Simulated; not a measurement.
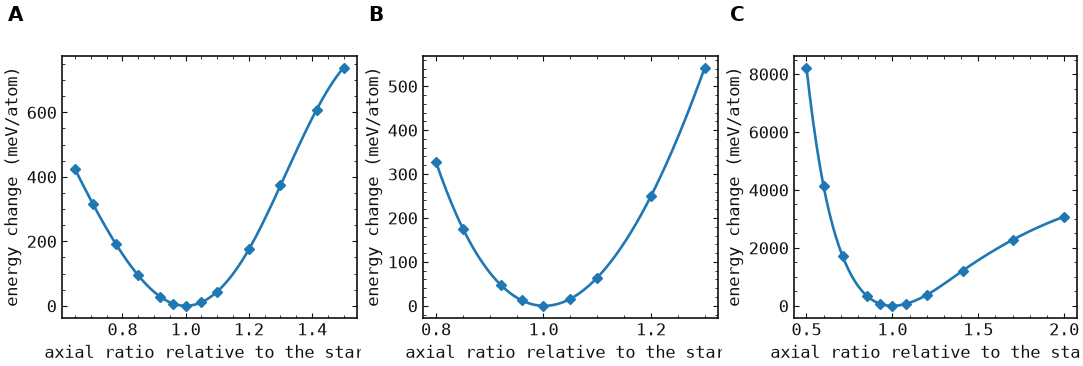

Each panel shows the energy change against relative axial ratio for one of these solids: Al₂O₃, R3m (No. 160), 9.0 Å³/atom, path axial; Si, Fd-3m (No. 227), 20.0 Å³/atom, path tetragonal; SiC, F-43m (No. 216), 10.3 Å³/atom, path trigonal.

Computed with an electronic-structure code: deformation of a crystal at fixed volume, lengths along the axis scaled against those across it, fractional coordinates fixed, by plane-wave density functional theory with PAW datasets, free energies less that of the undisturbed cell, pressure positive in compression; scalar-relativistic. Level: r2SCAN, no spin polarisation.

### Match the panels to the solids.

A is Si (energy change from 0 meV/atom to 739 meV/atom); B is Al₂O₃ (energy change from 0 meV/atom to 542 meV/atom); C is SiC (energy change from 0 meV/atom to 8222 meV/atom).

For Al₂O₃, limits of the calculation: reference crystal is not relaxed; the atomic fractions, and in a volume scan the shape, are frozen while scaling, which makes layered, chain and framework solids too stiff.

For Si, limits of the calculation: gap closes along the scan on a mesh chosen for the insulator; reference crystal is not relaxed.

For SiC, limits of the calculation: atoms far too close at some points of the scan; gap closes along the scan on a mesh chosen for the insulator; reference crystal is not relaxed.

Cost: 33 of the runs behind this (r2SCAN single point; inputs of 2 to 5 atoms) took 1.6 to 39 s of wall time each (median 6.5 s), on one thread of various AMD EPYC and Intel Xeon processors. Launch command: `dft run input.yaml --threads 1 --pin off --max-ram 2560MiB --backend cpu --events-out ev --progress --plain --runs-dir out`. The hosts were shared with other jobs. The program was a development build.
